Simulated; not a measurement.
Cell and atoms:

```
Hf Be
1.0
     3.77950    0.00000    0.00000
    -1.88975    3.27314    0.00000
     0.00000    0.00000    3.16996
Hf Be
1 2
Direct
  0.00000 0.00000 0.00000
  0.33333 0.66667 0.50000
  0.66667 0.33333 0.50000
```

Q: What crystal do these data define?

A: The solid is HfBe2. It takes space group P6/mmm (No. 191) on a primitive hexagonal lattice. This arrangement goes by the name AlB₂ type. Cell content 1 Hf, 2 Be; Z = 1. Each Hf has twelve Be at 2.70 Å. Each Be atom has six Hf and three Be (2.70 Å to Hf, 2.18 Å to Be) around it. Some metal-metal contacts may not be counted. The bonds build a three-dimensional framework.

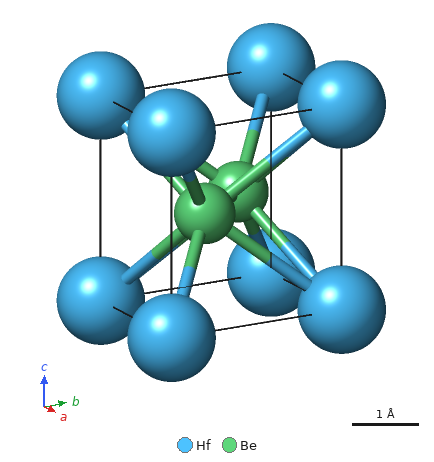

Ball-and-stick drawing of the structure, looking slightly off an axis. One conventional unit cell is framed, with atoms on its boundary repeated.

Provenance: a structure listed in the Materials Project. Earlier steps of the study may have refined or changed the cell and positions. It was set up as input for a calculation with the program.

Time and hardware: the PBEsol+U single point behind this (3 atoms in its input) was stopped at its time limit after 23 s of wall time on one thread (processor not recorded). The command was `dft run input.yaml --threads 1 --pin off --max-ram 1331MiB --backend cpu --events-out ev --progress --plain --runs-dir out`. The program was a development build.
